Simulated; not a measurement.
System: H on a slab of content Ni.

Structure:
```xyz
6
Lattice="2.4488 0.0000 0.0000 0.0000 3.4632 0.0000 0.0000 0.0000 23.1220" Properties=species:S:1:pos:R:3 pbc="T T T"
Ni    1.2244    1.7316    8.4999
Ni    0.0000    0.0000    9.7244
Ni    1.2244    1.7316   10.9487
Ni    0.0000    0.0000   12.1714
Ni    1.2244    1.7316   13.4189
Ni    0.0000    0.0000   14.5206
```

Calculation: adsorption at several starting sites on a slab cut from the named crystal, one adsorbate a surface cell, the lower planes held, the adsorption energy counts from the clean slab and the free, spin-polarised adsorbate, negative where bound, plane waves with PAW datasets, Γ-centred k mesh. Level: PBEsol, collinear spin.

crystal formula Ni; crystal space group number 225; Miller index h 1; Miller index k 1; Miller index l 0; top plane Ni; bottom plane Ni; planes 6; surface cell (1, 1); slab thickness as cut 6.12 Å; vacuum 17 Å; surface area 8.481 Å²; wave cutoff 420 eV; k mesh 12×8×1; occupations Gaussian; smearing width 0.1 eV; boundary dipole corrected; adsorbate H.

Sites are named by a rule of distances and placed in fractions of the cell vectors a and b; the slab's top layers relax too; key: 1 = top site at (0.00, 0.00); 2 = bridge site at (0.00, 0.50).

Predict the adsorption energy of each starting site.

Among these starts the lowest is no. 2, at −2.884 eV; no. 1 is 0.665 eV higher. The height over highest slab atom, in Å, is 1.463 for no. 1 and 0.164 for no. 2. The dipole change, in e Å, is −0.055 for no. 1 and 0.002 for no. 2.

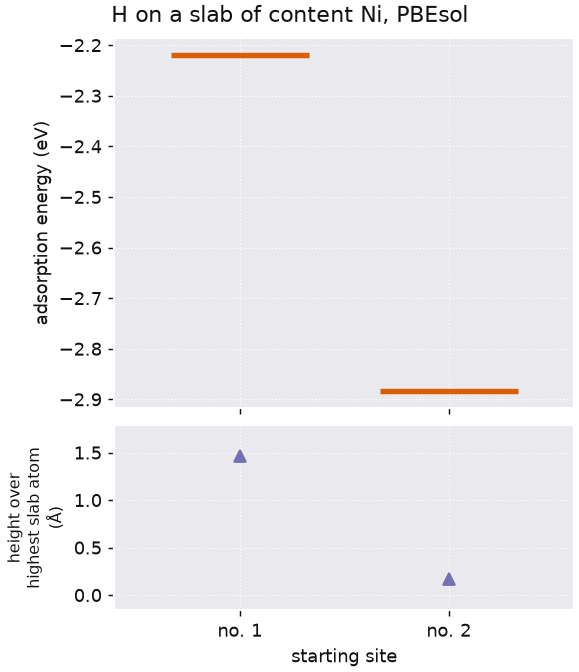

Note: xc potential rough in thin density.

Timing: 3 timed runs behind this (PBEsol relaxation; inputs of 6 to 7 atoms) needed 4.9 to 7.4 min of wall time each, on 2 threads of Arm Neoverse V1 or Arm Neoverse V2. Launch command: `dft run input.yaml --threads 2 --pin off --max-ram 5120MiB --backend cpu --events-out ev --progress --plain --runs-dir out`. The hosts were shared, so the times are rough. The program was a development build.
